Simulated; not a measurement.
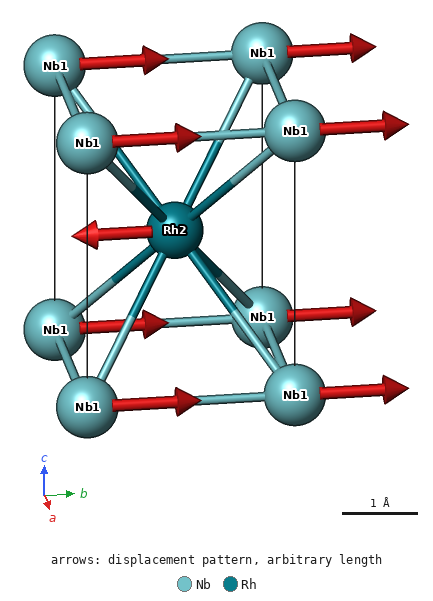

The lowest optical mode of crystalline NbRh, space group P4/mmm (No. 123), at the zone centre. The red arrows give the relative displacements of the atoms. Style: ball-and-stick. Shown: the cell of the calculation, from a free direction.

Computed with DFT PBEsol, scalar-relativistic, plane waves, PAW. (plane-wave cutoff 420 eV; k-point mesh 14 × 14 × 12; occupations fermi dirac; smearing width 0.15 eV; no spin polarisation)

The frequencies depend somewhat on the k-mesh and the smearing.

**Is the structure stable against all modes at this point?**

Yes: this softest mode has a real frequency, and so have all others here. That speaks for this wave vector alone: the rest of the zone wasn't checked in this run. This is the E_u mode (doubly degenerate; one member of the set is drawn) at 4.66 THz, the lowest optical level, infrared-active by symmetry. The Nb sublattice moves against the Rh sublattice, along b; the kinetic energy is shared as Nb 53 %, Rh 47 %. The crystal is a metal, so free carriers screen the infrared response.

Run time: a run of the PBEsol phonon calculation behind this took 1.9 min of wall time on one thread of Arm Neoverse V1, with a peak memory of 0.98 GiB. Command: `dft run input.yaml --threads 1 --pin off --max-ram 3072MiB --backend cpu --events-out ev --progress --plain --runs-dir out`. The host was shared with other jobs. The program was a development build.
